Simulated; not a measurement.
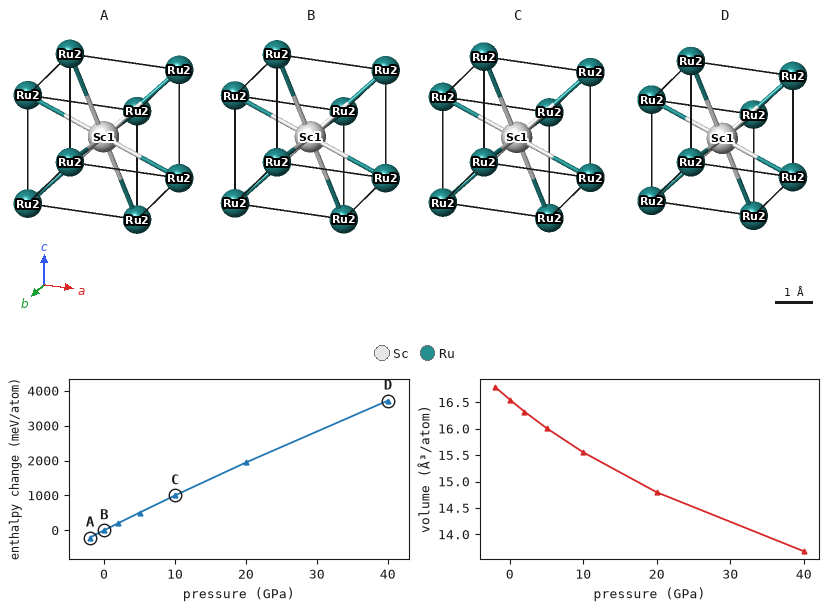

Members of a series of calculations on solid ScRu (set up in Pm-3m), marked on the first curve. The picture is a ball-and-stick view of the cell of the calculation, seen from a free direction.

These are results of DFT PBE, scalar-relativistic, plane waves, PAW, not measurements. Settings: plane-wave cutoff 420 eV; k-point mesh 14 × 14 × 14; occupations gaussian; smearing width 0.1 eV; no spin polarisation.

Question: Describe the series.

Answer: The structure is relaxed at several pressures. A (pressure −2.0 GPa): enthalpy change −208 meV/atom, volume 16.79 Å³ per atom. B (pressure 0.0 GPa): enthalpy change 0.0 meV/atom, volume 16.55 Å³ per atom. C (pressure 10.0 GPa): enthalpy change 1000 meV/atom, volume 15.55 Å³ per atom. D (pressure 40.0 GPa): enthalpy change 3719 meV/atom, volume 13.68 Å³ per atom. The rest compares A with D. The drawn cell changes as follows: a = b = c 3.226 → 3.013 Å (−6.6 %); the volume changes by −18.5 %. Near-neighbour distances before and after: Ru–Sc 2.794 → 2.610 Å.

Run times: 7 of the runs behind this (inputs of 2 atoms) took 17 to 41 s of wall time each (median 40 s), on one thread (processor not recorded). Of these: PBE cell relaxation, 17 s. The program was a development build.
